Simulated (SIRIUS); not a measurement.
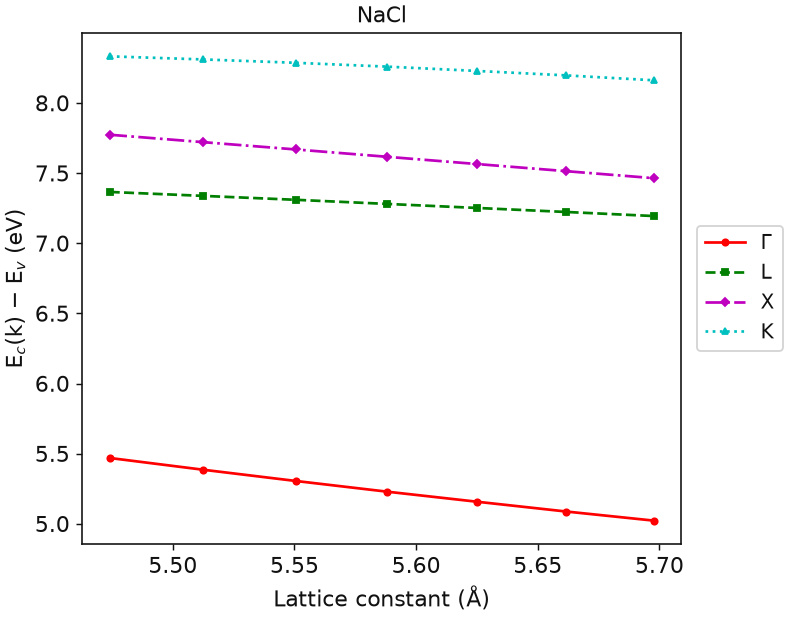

Lowest conduction level at each named k point, counted from the valence-band top at Γ.

System: rocksalt NaCl, space group Fm-3m (No. 225), 2 atoms in the primitive cell. The cell is scaled uniformly. Level of theory: AM05, all-electron FP-LAPW, no spin polarisation, no spin-orbit coupling, 8×8×8 k mesh; code SIRIUS.

> How does each level move from a = 5.474 Å to a = 5.698 Å?

Γ falls by 0.45 eV, L falls by 0.18 eV, X falls by 0.31 eV and K falls by 0.17 eV.

> What are the deformation potentials dE/d ln V?

Straight lines against ln V have slopes of −3.7 eV at Γ, −1.4 eV at L, −2.6 eV at X and −1.4 eV at K.

> Which of these conduction levels is lowest, and does that change?

The lowest is the one at Γ, over the whole range, so among these points the gap stays direct.

The values:
```
       cell  Γ (eV)  L (eV)  X (eV)  K (eV)
a = 5.474 Å    5.47    7.37    7.77    8.33
a = 5.513 Å    5.39    7.34    7.72    8.31
a = 5.551 Å    5.31    7.31    7.67    8.29
a = 5.588 Å    5.23    7.28    7.62    8.26
a = 5.625 Å    5.16    7.25    7.57    8.23
a = 5.662 Å    5.09    7.22    7.51    8.20
a = 5.698 Å    5.02    7.19    7.46    8.16
```

LDA, GGA and most meta-GGA functionals understate gaps. The cell is a database's computed one.

Cost: 7 timed runs behind this (AM05 equation of state; inputs of 2 atoms) needed 28 to 30 s of wall time each (median 29 s), on one thread of Intel Xeon at 2.6 GHz (Ice Lake). The hosts were shared, so the times are rough.
